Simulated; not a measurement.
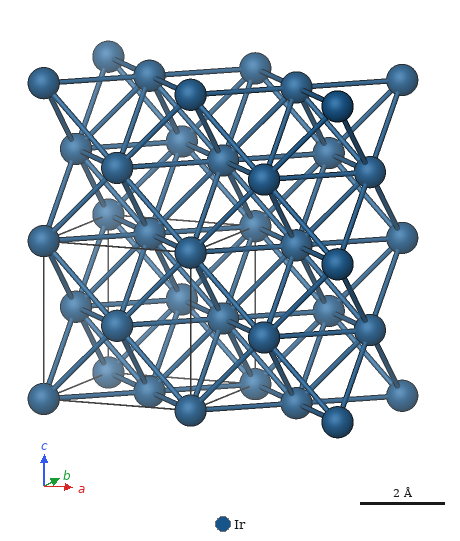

The starting point is a symmetric starting cell of Ir. Style: ball-and-stick. Shown: the conventional cell (4 times the calculation's cell), repeated 2 × 1 × 2 with one cell outlined, slightly off an axis. Lengths and directions refer to the drawn axes.

Theory: DFT r2SCAN, scalar-relativistic, plane waves, PAW. Set-up: plane-wave cutoff 500 eV; k-point mesh 18 × 18 × 18; occupations gaussian; smearing width 0.1 eV; no spin polarisation.

Now this is done to it. All lengths are scaled by +3.9 % (volume +12.2 %), the atoms keeping their fractional coordinates. No relaxation follows. The starting cell wasn't computed here and needn't be at equilibrium, so the pressure needn't be due to the change alone.

**What is the effect?**

The pressure is −31.7 GPa (not all of it need come from the change, since the unchanged cell can be under pressure at this level too). All forces vanish by symmetry. Some distances before and after: Ir–Ir 2.715 → 2.821 Å. The space group stays Fm-3m (No. 225).

Drawn alike, the variant:

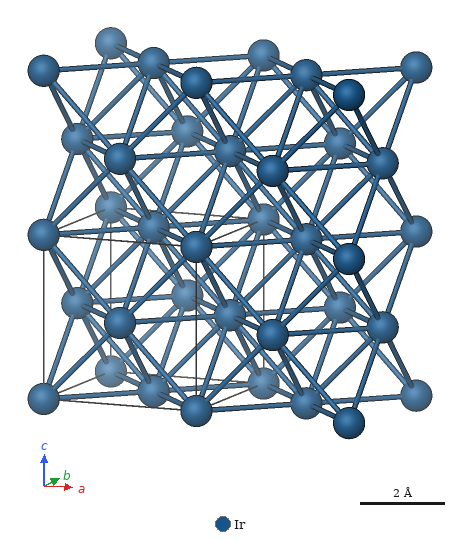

Time and hardware: the r2SCAN single point behind this took 2.5 s on one thread (processor not recorded). Command: `dft run input.yaml --threads 1 --pin off --max-ram 1331MiB --backend cpu --events-out ev --progress --plain --runs-dir out`. The program was a development build.
